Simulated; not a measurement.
# Run report: ZrO$_{2}$, band-structure calculation (part 2 of 2)

ZrO$_{2}$ (I4₁/amd, 6 atoms in the cell); DFT, PBE with spin-orbit coupling, plane waves, PAW; cutoff 420 eV, 10×10×10 k-mesh, fixed occupations. The structure derives from a Materials Project entry. The geometry comes from this level: r2SCAN.

Geometry of the input (Å; fractional positions):
```
-2.0069  2.0069  5.3475
2.0069  -2.0069  5.3475
2.0069  2.0069  -5.3475
Zr 0.0000  0.0000  0.0000
Zr 0.7500  0.2500  0.5000
O  0.7986  0.7986  0.0000
O  0.2014  0.2014  0.0000
O  0.9514  0.4514  0.5000
O  0.5486  0.0486  0.5000
```

## File rho_z.tsv, continued
```
1.345350	3.699898e-1	0.000000e0	0.000000e0	0.000000e0	0.000000e0
1.479885	3.586225e-1	0.000000e0	0.000000e0	0.000000e0	0.000000e0
1.614420	3.624256e-1	0.000000e0	0.000000e0	0.000000e0	0.000000e0
1.748955	3.812235e-1	0.000000e0	0.000000e0	0.000000e0	0.000000e0
1.883491	4.140083e-1	0.000000e0	0.000000e0	0.000000e0	0.000000e0
2.018026	4.585710e-1	0.000000e0	0.000000e0	0.000000e0	0.000000e0
2.152561	5.112843e-1	0.000000e0	0.000000e0	0.000000e0	0.000000e0
2.287096	5.673935e-1	0.000000e0	0.000000e0	0.000000e0	0.000000e0
2.421631	6.217935e-1	0.000000e0	0.000000e0	0.000000e0	0.000000e0
2.556166	6.699222e-1	0.000000e0	0.000000e0	0.000000e0	0.000000e0
2.690701	7.083519e-1	0.000000e0	0.000000e0	0.000000e0	0.000000e0
2.825236	7.349049e-1	0.000000e0	0.000000e0	0.000000e0	0.000000e0
2.959771	7.484189e-1	0.000000e0	0.000000e0	0.000000e0	0.000000e0
3.094306	7.484189e-1	0.000000e0	0.000000e0	0.000000e0	0.000000e0
3.228841	7.349049e-1	0.000000e0	0.000000e0	0.000000e0	0.000000e0
3.363376	7.083519e-1	0.000000e0	0.000000e0	0.000000e0	0.000000e0
3.497911	6.699222e-1	0.000000e0	0.000000e0	0.000000e0	0.000000e0
3.632446	6.217935e-1	0.000000e0	0.000000e0	0.000000e0	0.000000e0
3.766981	5.673935e-1	0.000000e0	0.000000e0	0.000000e0	0.000000e0
3.901516	5.112843e-1	0.000000e0	0.000000e0	0.000000e0	0.000000e0
4.036051	4.585710e-1	0.000000e0	0.000000e0	0.000000e0	0.000000e0
4.170586	4.140083e-1	0.000000e0	0.000000e0	0.000000e0	0.000000e0
4.305121	3.812235e-1	0.000000e0	0.000000e0	0.000000e0	0.000000e0
4.439656	3.624256e-1	0.000000e0	0.000000e0	0.000000e0	0.000000e0
4.574191	3.586225e-1	0.000000e0	0.000000e0	0.000000e0	0.000000e0
4.708726	3.699898e-1	0.000000e0	0.000000e0	0.000000e0	0.000000e0
4.843261	3.959730e-1	0.000000e0	0.000000e0	0.000000e0	0.000000e0
4.977796	4.350114e-1	0.000000e0	0.000000e0	0.000000e0	0.000000e0
5.112331	4.841870e-1	0.000000e0	0.000000e0	0.000000e0	0.000000e0
5.246866	5.392364e-1	0.000000e0	0.000000e0	0.000000e0	0.000000e0
5.381401	5.951142e-1	0.000000e0	0.000000e0	0.000000e0	0.000000e0
5.515936	6.468862e-1	0.000000e0	0.000000e0	0.000000e0	0.000000e0
5.650472	6.905132e-1	0.000000e0	0.000000e0	0.000000e0	0.000000e0
5.785007	7.232054e-1	0.000000e0	0.000000e0	0.000000e0	0.000000e0
5.919542	7.433341e-1	0.000000e0	0.000000e0	0.000000e0	0.000000e0
```

## File v_z.tsv
```
# z_ang	v_es[eV]	v_tot[eV]	b_x[eV]	b_y[eV]	b_z[eV]
# format = dft-planar-average/11
# xc	pbe
# density_cutoff_ev	1680
# datasets	Zr=:simpson_from_first_knot:soft	O=:simpson_from_first_knot:soft
# lattice	-2.006943739	2.006943739	5.347541235
# lattice	2.006943739	-2.006943739	5.347541235
# lattice	2.006943739	2.006943739	-5.347541235
# sites	6
# site	40	0.000000000	0.000000000	0.000000000
# site	40	0.000000000	2.006943739	2.673770617
# site	8	0.000000000	0.000000000	8.541373300
# site	8	0.000000000	0.000000000	2.153709169
# site	8	-0.000000000	2.006943739	4.827479786
# site	8	0.000000000	2.006943739	0.520061448
0.000000	1.764276e0	-8.488925e0	0.000000e0	0.000000e0	0.000000e0
0.134535	1.840984e0	-8.400993e0	0.000000e0	0.000000e0	0.000000e0
0.269070	2.067282e0	-8.142030e0	0.000000e0	0.000000e0	0.000000e0
0.403605	2.430242e0	-7.727417e0	0.000000e0	0.000000e0	0.000000e0
0.538140	2.906843e0	-7.182933e0	0.000000e0	0.000000e0	0.000000e0
0.672675	3.466814e0	-6.541322e0	0.000000e0	0.000000e0	0.000000e0
0.807210	4.079972e0	-5.835626e0	0.000000e0	0.000000e0	0.000000e0
0.941745	4.720983e0	-5.095947e0	0.000000e0	0.000000e0	0.000000e0
1.076280	5.362142e0	-4.357824e0	0.000000e0	0.000000e0	0.000000e0
1.210815	5.964577e0	-3.670725e0	0.000000e0	0.000000e0	0.000000e0
1.345350	6.457172e0	-3.117152e0	0.000000e0	0.000000e0	0.000000e0
1.479885	6.708708e0	-2.837600e0	0.000000e0	0.000000e0	0.000000e0
1.614420	6.621680e0	-2.934097e0	0.000000e0	0.000000e0	0.000000e0
1.748955	6.231840e0	-3.369348e0	0.000000e0	0.000000e0	0.000000e0
1.883491	5.671215e0	-4.004155e0	0.000000e0	0.000000e0	0.000000e0
2.018026	5.043736e0	-4.723885e0	0.000000e0	0.000000e0	0.000000e0
2.152561	4.398466e0	-5.468152e0	0.000000e0	0.000000e0	0.000000e0
2.287096	3.768462e0	-6.194532e0	0.000000e0	0.000000e0	0.000000e0
2.421631	3.178364e0	-6.872158e0	0.000000e0	0.000000e0	0.000000e0
2.556166	2.656151e0	-7.469435e0	0.000000e0	0.000000e0	0.000000e0
2.690701	2.232876e0	-7.952806e0	0.000000e0	0.000000e0	0.000000e0
2.825236	1.936012e0	-8.292180e0	0.000000e0	0.000000e0	0.000000e0
2.959771	1.783504e0	-8.466874e0	0.000000e0	0.000000e0	0.000000e0
3.094306	1.783504e0	-8.466874e0	0.000000e0	0.000000e0	0.000000e0
3.228841	1.936012e0	-8.292180e0	0.000000e0	0.000000e0	0.000000e0
3.363376	2.232876e0	-7.952806e0	0.000000e0	0.000000e0	0.000000e0
3.497911	2.656151e0	-7.469435e0	0.000000e0	0.000000e0	0.000000e0
3.632446	3.178364e0	-6.872158e0	0.000000e0	0.000000e0	0.000000e0
3.766981	3.768462e0	-6.194532e0	0.000000e0	0.000000e0	0.000000e0
3.901516	4.398466e0	-5.468152e0	0.000000e0	0.000000e0	0.000000e0
4.036051	5.043736e0	-4.723885e0	0.000000e0	0.000000e0	0.000000e0
4.170586	5.671215e0	-4.004155e0	0.000000e0	0.000000e0	0.000000e0
4.305121	6.231840e0	-3.369348e0	0.000000e0	0.000000e0	0.000000e0
4.439656	6.621680e0	-2.934097e0	0.000000e0	0.000000e0	0.000000e0
4.574191	6.708708e0	-2.837600e0	0.000000e0	0.000000e0	0.000000e0
4.708726	6.457172e0	-3.117152e0	0.000000e0	0.000000e0	0.000000e0
4.843261	5.964577e0	-3.670725e0	0.000000e0	0.000000e0	0.000000e0
4.977796	5.362142e0	-4.357824e0	0.000000e0	0.000000e0	0.000000e0
5.112331	4.720983e0	-5.095947e0	0.000000e0	0.000000e0	0.000000e0
5.246866	4.079972e0	-5.835626e0	0.000000e0	0.000000e0	0.000000e0
5.381401	3.466814e0	-6.541322e0	0.000000e0	0.000000e0	0.000000e0
5.515936	2.906843e0	-7.182933e0	0.000000e0	0.000000e0	0.000000e0
5.650472	2.430242e0	-7.727417e0	0.000000e0	0.000000e0	0.000000e0
5.785007	2.067282e0	-8.142030e0	0.000000e0	0.000000e0	0.000000e0
5.919542	1.840984e0	-8.400993e0	0.000000e0	0.000000e0	0.000000e0
```

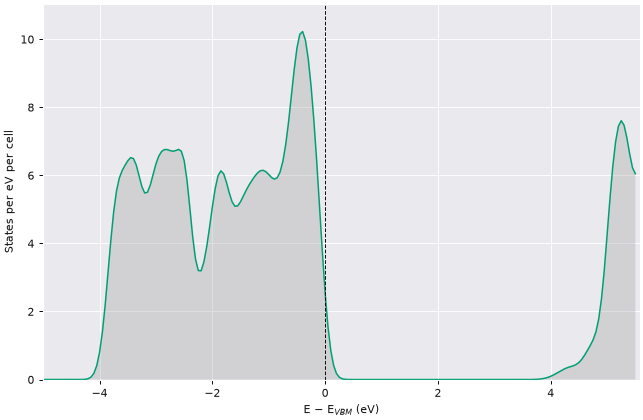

**Figure 1.** Density of states (the curve is built from the levels of the k mesh with Gaussians 0.3 eV wide, which also blur the band edges), with energies from the valence-band top. There is a gap of 3.94 eV on the k-point mesh. Small ripples come from the finite k-point mesh.

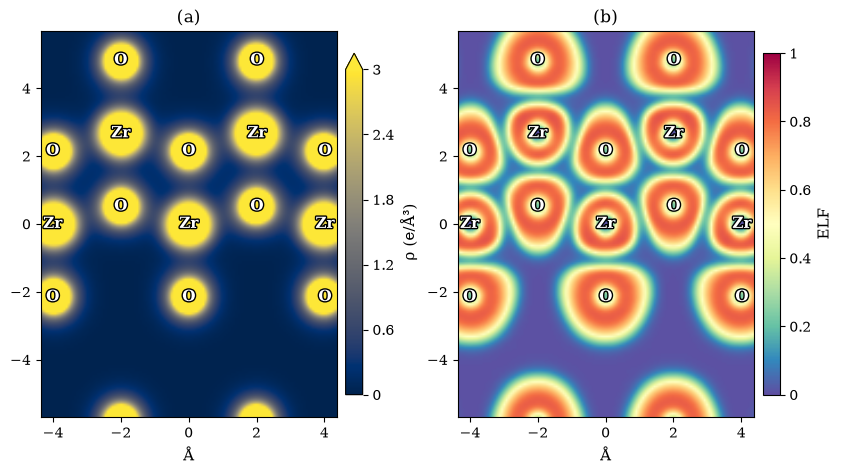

**Figure 2.** (a) valence pseudo-density; (b) ELF on the (100) plane of the conventional cell. Zr–O (2.07 Å): ρ at the midpoint is about 0.71 e/Å³; the ELF peaks at about 0.80 in the valence shell of O, 0.6 Å from its nucleus, and drops to about 0.20 between the two atoms. Zr–O (2.15 Å): ρ at the midpoint is about 0.59 e/Å³; the ELF peaks at about 0.80 in the valence shell of O, 0.6 Å from its nucleus, and drops to about 0.20 between the two atoms. Away from the nuclei the density in this plane falls to 0.01 e/Å³ at its lowest. The strong features right at Zr lie inside the PAW spheres (semicore, d or f shells) and say nothing about bonding. In a PAW calculation such maps are meaningful between the atoms, not at the nuclei.

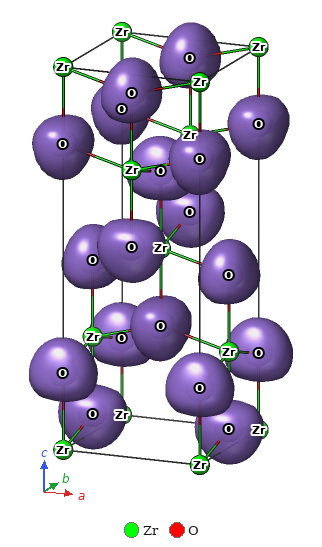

**Figure 3.** Isosurface of the ELF at 0.7 (purple), seen slightly off an axis. Only the valence region is drawn (cores and ρ < 0.01 e/Å³ removed). Sticks mark near contacts. The outline is the cell set on symmetry axes. Values along the shortest contacts: Zr–O (2.07 Å): the ELF peaks at about 0.80 in the valence shell of O, 0.6 Å from its nucleus, and drops to about 0.20 between the two atoms. Zr–O (2.15 Å): the ELF peaks at about 0.85 in the valence shell of O, 0.6 Å from its nucleus, and drops to about 0.20 between the two atoms.

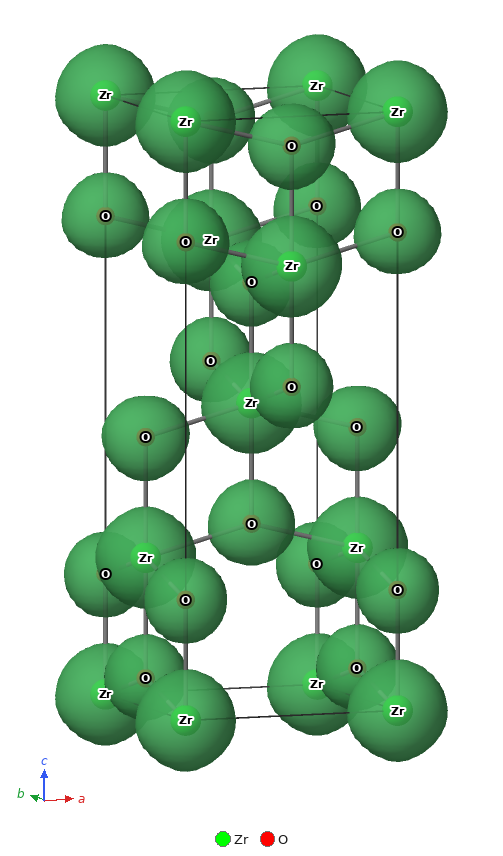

**Figure 4.** Isosurface of the valence pseudo-density at 1 e/Å³ (green), seen slightly off an axis. Sticks mark near contacts. The outline is the cell set on symmetry axes. At this value the density breaks into separate islands; it holds about 65 % of the electrons treated as valence (semicore included). It is pinched off along the Zr–O (2.07 Å) and Zr–O (2.15 Å) contacts. On the grid the lowest density along these lines, outside the cores, is 0.69 e/Å³ (Zr–O, 2.07 Å) and 0.58 e/Å³ (Zr–O, 2.15 Å).

The run behind this (6 atoms in its input) needed 12 s of wall time on 4 threads of AMD EPYC 9R45 (Zen 5), with a peak memory of 1.3 GiB. The command was `dft run input.yaml --threads 4 --pin off --max-ram 6451MiB --backend cpu --events-out ev --progress --plain --runs-dir out`. The host was shared with other jobs. The program was a development build.
